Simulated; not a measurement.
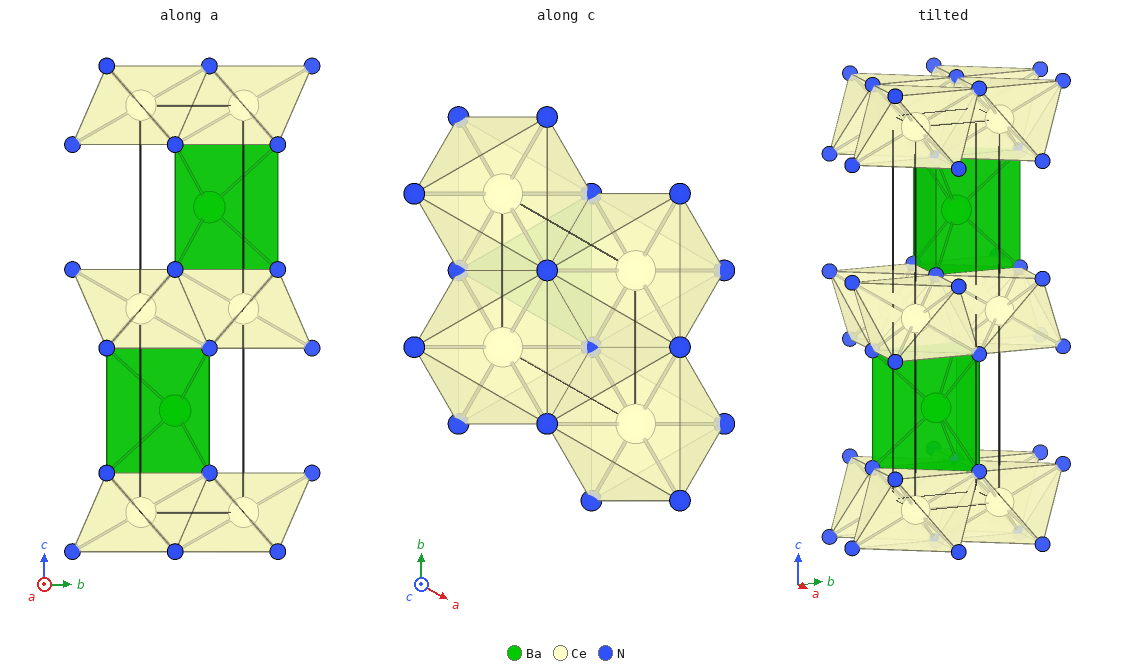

Polyhedral drawing of the structure, looking along the a axis, along the c axis and slightly off an axis. Atoms at the boundary of the conventional unit cell (the box) are drawn once for each face, edge or corner they touch. A few atoms beyond the faces are included.

Cell: a = 3.687 Å, b = 3.687 Å, c = 12.660 Å, α = 90.00°, β = 90.00°, γ = 120.00°.

The composition is BaCeN$_{2}$.

Which space group does it belong to?

Answer. P6_3/mmc (No. 194), with Ba on 2d, Ce on 2a and N on 4f.

What lies around Ce?

Answer. Six N in a distorted octahedral arrangement at about 2.5 Å.

Give the coordination environment of Ba.

Answer. Each Ba has six N in a trigonal prismatic arrangement at about 2.9 Å.

In how many dimensions do the bonds extend?

Answer. With all bonds counted the structure is a three-dimensional framework. Leaving out the bonds to Ba, what remains is CeN2 layers parallel to (001).

State the type of polyhedra and their mode of sharing.

Answer. The polyhedra are BaN6 trigonal prisms and CeN6 octahedra; they share corners and edges.

The structure was taken from a structure based on an entry of the Materials Project. It was relaxed with the program, DFT PBE, scalar-relativistic, plane waves, PAW.

Time and hardware: the PBE cell relaxation behind this (8 atoms in its input) took 27 s on 8 threads of Arm Neoverse N1, with a peak memory of 0.8 GiB. Command: `dft run input.yaml --threads 8 --pin off --max-ram 14336MiB --backend cpu --events-out ev --progress --plain --runs-dir out`. The host was shared, and the program was a development build.
